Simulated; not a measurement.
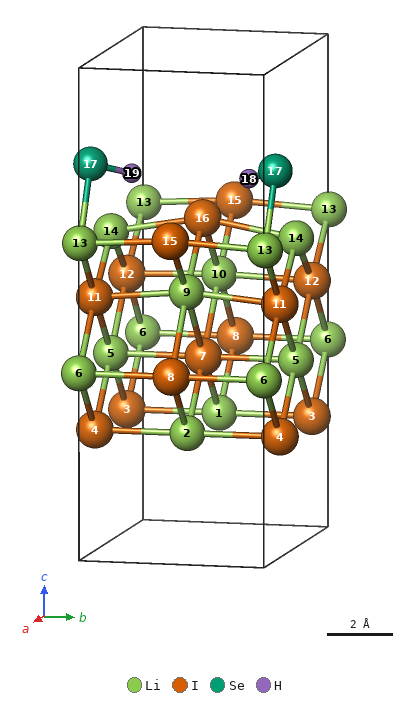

Fig. 1: The structure as given in the input (ball-and-stick view of the cell of the calculation, with the vacuum cut short, seen slightly off an axis; atoms are numbered from 1 in the order of the input).

## Single-point calculation of Li₈H₂SeI₈ (part 1 of 2)

The run: single-point calculation of Li₈H₂SeI₈ (slab, 19 atoms in the cell). Method and program: DFT PBE+D3(BJ), scalar-relativistic, plane waves, PAW, no spin polarisation.

The structure derives from an entry of the Crystallography Open Database. It belongs to a series of runs on one base structure; here: the whole at its places in the relaxed adsorbed structure. Figures and captions count atoms from 1; the log counts them from 0 in places.

## The program's output
```
Engine: dft, aarch64-unknown-linux-gnu
Pseudopotentials: kind: paw
Pseudopotential: Li, paw, valence charge 3, recommended cutoff 420 eV (normal), Li.paw
Pseudopotential: I, paw, valence charge 17, recommended cutoff 420 eV (normal), I.paw
Pseudopotential: Se, paw, valence charge 16, recommended cutoff 420 eV (normal), Se.paw
Pseudopotential: H, paw, valence charge 1, recommended cutoff 420 eV (normal), H.paw
Functional definition: PBE
  parameter kappa = 0.804
  parameter beta = 0.06672455060314922
  exchange = pbe_x(kappa = kappa, mu = beta*pi^2/3)
  correlation = pbe_c(beta = beta)
Crystal: 19 atoms, lattice volume = 1176.682 Å³
Basis set: ecut = 420 eV, 22913 PW (Γ), exchange–correlation on 120×80×324 points (8 copies of the dense FFT grid, shifted against one another)
Bands: 108, of which v1, the nominal top of the filled ones, is band 89 counted from 1 (88 counted from 0)
Symmetry: 1 space group operations
Space group: P1 (ITA 1), of the structure as read, at distance tolerance 1.1e-4 Å
k-points: 4 of 6 (time reversal used)
Non-local potential: Li, projectors of the file, l = 0: 3, l = 1: 2, l = 2: 1
Non-local potential: I, projectors of the file, l = 0: 2, l = 1: 2, l = 2: 2, l = 3: 2
Non-local potential: Se, projectors of the file, l = 0: 2, l = 1: 2, l = 2: 3, l = 3: 1
Non-local potential: H, projectors of the file, l = 0: 2, l = 1: 1
PAW form: soft (Blöchl's): semilocal exchange-correlation on the pseudo side does not see the compensation charge
PAW one-centre angular grid: Li, 110 points (default); XC on 64 Gauss nodes
PAW one-centre angular grid: I, 590 points (default); XC on 64 Gauss nodes
PAW one-centre angular grid: Se, 590 points (default); XC on 64 Gauss nodes
PAW one-centre angular grid: H, 110 points (default); XC on 64 Gauss nodes
Initial density: superposition of atomic densities (neutral atoms: chi_scale 0, normalization atom), corrected by the library's trained network
Initial wavefunctions: pseudopotential atomic-orbital guess
Functional: x = pbe(κ = 0.804, μ = 0.2195149727645171), c = pbe(β = 0.06672455060314922)
SCF iter   1: F=—  HF=-67263.383893 eV  |F-HF|=—  |Δ(HF+E_count)|=         —  Δρ=8.95e-4  dr2=2.62e-2  ethr=1.77e-3  p=-0.166 e·Å  D=-2.55e-2 V/Å  ΔV_dip=0.62 eV  dr2_dipole=7.10e-3  V_vac-E_F(+/−)=4.01/3.39 eV  ⟨swp⟩=15.0  Hψ=2565  notcnv=0  defer=7
efield: sawtooth ramp at fractional position 0.9830 (placed from the atoms, in the widest stretch of the axis that holds none; the zero of the levels goes with the place), width 0.0400; the density the first Hamiltonian is built on has a dipole p = -0.166 e·Å; the dipole correction subtracts the counter field D = -2.55e-2 V/Å, which shifts the + side's vacuum level by +0.62 eV against the − side's; the planar-averaged density in the ramp window peaks in size at 9.6e-6 e/Å³
preconditioner: auto → Resta (q_TF=auto, 1.992 Å⁻¹)  ε∞=1.9  [insulator: Δε(μ)=3.335 eV  Ē_g=9.526 eV  σ=0.050 eV  W_gap=1.00  n_scr=152 (ndim 8)  ℏωp=9.2 eV  f_vac=0.580  D(μ)=0.00/eV (n_scr^D=0)  ε∞_Penn≈1.9  vacuum switching on, ρ_ref=6.6e-3 e/Å³]
SCF iter   2: F=—  HF=-67263.381048 eV  |F-HF|=—  |Δ(HF+E_count)|=   2.85e-3  Δρ=5.56e-4  dr2=7.35e-3  ethr=1.47e-5  p=-0.080 e·Å  D=-1.24e-2 V/Å  ΔV_dip=0.30 eV  dr2_dipole=7.27e-5  V_vac-E_F(+/−)=3.75/3.45 eV  ⟨swp⟩=2.8  Hψ=832  notcnv=0  defer=51
SCF iter   3: F=—  HF=-67263.380752 eV  |F-HF|=—  |Δ(HF+E_count)|=   2.95e-4  Δρ=2.32e-4  dr2=1.02e-3  ethr=4.13e-6  p=-0.088 e·Å  D=-1.36e-2 V/Å  ΔV_dip=0.33 eV  dr2_dipole=1.18e-4  V_vac-E_F(+/−)=3.75/3.42 eV  ⟨swp⟩=2.0  Hψ=534  notcnv=0  defer=51
SCF iter   4: F=—  HF=-67263.381152 eV  |F-HF|=—  |Δ(HF+E_count)|=   3.99e-4  Δρ=8.94e-5  dr2=1.23e-4  ethr=5.72e-7  p=-0.076 e·Å  D=-1.17e-2 V/Å  ΔV_dip=0.28 eV  dr2_dipole=6.92e-6  V_vac-E_F(+/−)=3.72/3.44 eV  ⟨swp⟩=2.0  Hψ=642  notcnv=0  defer=51
SCF iter   5: F=—  HF=-67263.381185 eV  |F-HF|=—  |Δ(HF+E_count)|=   3.34e-5  Δρ=3.08e-5  dr2=1.23e-5  ethr=6.88e-8  p=-0.079 e·Å  D=-1.21e-2 V/Å  ΔV_dip=0.29 eV  dr2_dipole=8.88e-7  V_vac-E_F(+/−)=3.72/3.43 eV  ⟨swp⟩=2.0  Hψ=655  notcnv=0  defer=51
SCF iter   6: F=—  HF=-67263.380913 eV  |F-HF|=—  |Δ(HF+E_count)|=   2.72e-4  Δρ=8.77e-6  dr2=1.10e-6  ethr=6.91e-9  p=-0.078 e·Å  D=-1.20e-2 V/Å  ΔV_dip=0.29 eV  dr2_dipole=1.96e-7  V_vac-E_F(+/−)=3.72/3.43 eV  ⟨swp⟩=2.0  Hψ=768  notcnv=0  defer=51
SCF iter   7: F=—  HF=-67263.380914 eV  |F-HF|=—  |Δ(HF+E_count)|=   1.03e-6  Δρ=2.67e-6  dr2=1.86e-7  ethr=6.18e-10  p=-0.078 e·Å  D=-1.20e-2 V/Å  ΔV_dip=0.29 eV  dr2_dipole=1.16e-10  V_vac-E_F(+/−)=3.72/3.43 eV  ⟨swp⟩=2.0  Hψ=605  notcnv=0  defer=51
SCF iter   8: F=-67263.380915 eV  HF=-67263.380915 eV  |F-HF|=1.15e-8  |Δ(HF+E_count)|=   1.03e-7  Δρ=7.63e-7  dr2=9.11e-9  ethr=5.62e-11  p=-0.078 e·Å  D=-1.20e-2 V/Å  ΔV_dip=0.29 eV  dr2_dipole=6.72e-10  V_vac-E_F(+/−)=3.72/3.43 eV  ⟨swp⟩=18.5  Hψ=2459  notcnv=0
SCF 1 converged in 8 iterations: F = -67263.380915 eV  dr2 = 9.11e-9
  greatest PAW one-centre occupation: 1.000 electrons in one spin orbital (limit 2), on the Se atom at site 16 (counted from 0), in its partial waves of l = 2
SCF converged after 8 iterations
Free energy (F): -67263.380915 eV
Harris-Foulkes:  -67263.380915 eV  (|F-HF|=1.15e-8)
Internal energy: -67263.380915 eV  (E = F + TS)
E sigma→0 (E₀):  -67263.380915 eV
Fermi energy:    0.349297 eV
Dipole field:    D = -0.012045 V/Å  (p = -0.078326 e·Å, saw-weighted, corrected)
Work function:   Φ+ = 3.7237 eV   Φ− = 3.4320 eV
Levels:          The Fermi level and band energies are counted from a zero that moves with the ramp; work functions are not
--- Per-component energies (eV) ---
  E_band       = -5258.706508
  E_kinetic    = 1827.382804
  E_local      = -108929.762557  (includes V_loc(G=0)·N_el)
  E_nonlocal   = -1579.238825
  E_hartree    = 53956.505320
  E_xc         = -1231.967440
  E_vxc        = -1260.159905  (∫ρ·V_xc dr)
  E_paw        = -40617.395060  (= ΣΔE_a)
  E_vpaw       = -3228.842319  (= ΣTr[D̂ρ^β])
  E_aug_tail   = -0.003000  (compensation charges beyond the density's cutoff)
  E_efield     = 0.000472  (sawtooth field / dipole correction)
  E_vefield    = -1.099576  (∫n·V_field dr)
  E_ewald      = 29314.783751
  E_disp       = -3.686380  (pairwise vdW)
  E_smearing   = -0.000000  (= −TS)
  E_closure    = 0.000000  (closes the sum)
  Σ components = -67263.380915   (vs F -67263.380915, Δ=0.00e0)
--- Forces (eV/Å), atoms counted from 1 ---
  atom   1  Li     0.00364144    -0.00010942     0.46885394
  atom   2  Li     0.00139776    -0.00006681     0.46482084
  atom   3  I     -0.00235990    -0.00030583    -0.13091736
  atom   4  I      0.00058456    -0.00014366    -0.16578406
  atom   5  Li    -0.02424570    -0.00017029    -0.22738516
  atom   6  Li     0.02055800     0.00041313    -0.25098536
  atom   7  I     -0.01094705    -0.00288274    -0.05677947
  atom   8  I      0.01166217    -0.00221079    -0.10009438
  atom   9  Li     0.00036742    -0.00054759     0.00221737
  atom  10  Li     0.00179436    -0.00040437     0.00270194
  atom  11  I      0.00147729    -0.00026890    -0.00844868
  atom  12  I     -0.00216437    -0.00280317    -0.00227453
  atom  13  Li    -0.00195868    -0.00263763     0.00658777
  atom  14  Li    -0.00180960    -0.00207404     0.00292939
  atom  15  I     -0.00052652     0.01048333    -0.00058333
  atom  16  I      0.00248978     0.00427092     0.00051326
  atom  17  Se    -0.00796107     0.02038488    -0.01075749
  atom  18  H     -0.00667657    -0.00628260     0.00096999
  atom  19  H      0.01468109    -0.01464995     0.00441167
  max |Σ_I F_I| component: 5.53e-6 eV/Å
--- Band table (eV) ---
  k-point 0: bands = ["-48.8436", "-48.8251", "-48.6569", "-48.5993", "-48.5696", "-47.5897", "-47.5814", "-47.3953", "-46.9066", "-46.9026", "-46.8868", "-46.8173", "-46.8032", "-45.4894", "-45.4829", "-45.4784", "-45.4773", "-45.4732", "-45.4327", "-45.4258", "-45.4226", "-45.4191", "-45.4150", "-45.1967", "-45.1919", "-45.1914", "-45.1865", "-45.1815", "-45.1804", "-45.1778", "-45.1756", "-45.1664", "-45.1643", "-45.1262", "-45.1185", "-45.1004", "-45.0750", "-45.0722", "-44.8359", "-44.8284", "-44.8240", "-44.8214", "-44.8187", "-44.8135", "-44.8077", "-44.8060", "-44.8027", "-44.7983", "-44.7937", "-44.7684", "-44.7651", "-44.7625", "-44.7595", "-14.7530", "-13.5156", "-13.1161", "-13.0000", "-12.8038", "-12.7225", "-12.4606", "-12.4515", "-12.3422", "-6.7607", "-5.5245", "-4.7419", "-4.6006", "-4.4992", "-3.9390", "-3.8528", "-3.7674", "-3.7294", "-3.6728", "-3.4219", "-3.2315", "-3.0357", "-2.9485", "-2.9125", "-2.8709", "-2.8375", "-2.7781", "-2.6939", "-2.6338", "-2.2881", "-2.1659", "-2.1056", "-2.0658", "-1.9975", "-1.5795", "-1.2877", "1.9863", "2.3174", "2.7144", "2.8462", "3.0110", "3.1288", "3.3356", "3.4855", "3.5875", "3.9102", "4.0140", "4.1196", "4.1343", "4.1856", "4.2236", "4.3605", "4.6380", "4.7334", "4.8754"]
  k-point 1: bands = ["-48.8436", "-48.8251", "-48.6569", "-48.5993", "-48.5696", "-47.5896", "-47.5814", "-47.3953", "-46.9065", "-46.9025", "-46.8868", "-46.8172", "-46.8032", "-45.4894", "-45.4829", "-45.4784", "-45.4773", "-45.4732", "-45.4327", "-45.4258", "-45.4226", "-45.4192", "-45.4150", "-45.1968", "-45.1919", "-45.1914", "-45.1866", "-45.1815", "-45.1804", "-45.1778", "-45.1757", "-45.1665", "-45.1643", "-45.1262", "-45.1185", "-45.1004", "-45.0750", "-45.0722", "-44.8360", "-44.8284", "-44.8240", "-44.8214", "-44.8188", "-44.8135", "-44.8077", "-44.8060", "-44.8027", "-44.7984", "-44.7937", "-44.7684", "-44.7651", "-44.7625", "-44.7595", "-14.7398", "-13.4106", "-13.1135", "-13.0128", "-12.8136", "-12.7772", "-12.5389", "-12.4726", "-12.3437", "-6.8000", "-5.5478", "-4.8348", "-4.5763", "-4.5160", "-4.4795", "-4.0601", "-3.8923", "-3.8697", "-3.4699", "-3.3128", "-3.1919", "-2.9268", "-2.8019", "-2.7813", "-2.6937", "-2.5783", "-2.5041", "-2.4757", "-2.2597", "-2.2126", "-2.1300", "-2.0736", "-2.0417", "-1.9811", "-1.7149", "-1.4312", "2.4974", "2.5463", "2.6972", "3.1154", "3.2969", "3.4037", "3.5941", "3.6616", "3.7216", "3.8248", "3.9085", "4.0198", "4.1494", "4.2363", "4.3473", "4.4645", "4.7614", "4.8995", "4.9746"]
```

The PBE+D3(BJ) single point behind this (19 atoms in its input) took 18 s of wall time on 4 threads of Arm Neoverse V2, with a peak memory of 2.2 GiB. Command: `dft run input.yaml --threads 4 --pin off --max-ram 10240MiB --backend cpu --events-out ev --progress --plain --runs-dir out`. The host was shared, so the time is rough. The program was a development build.
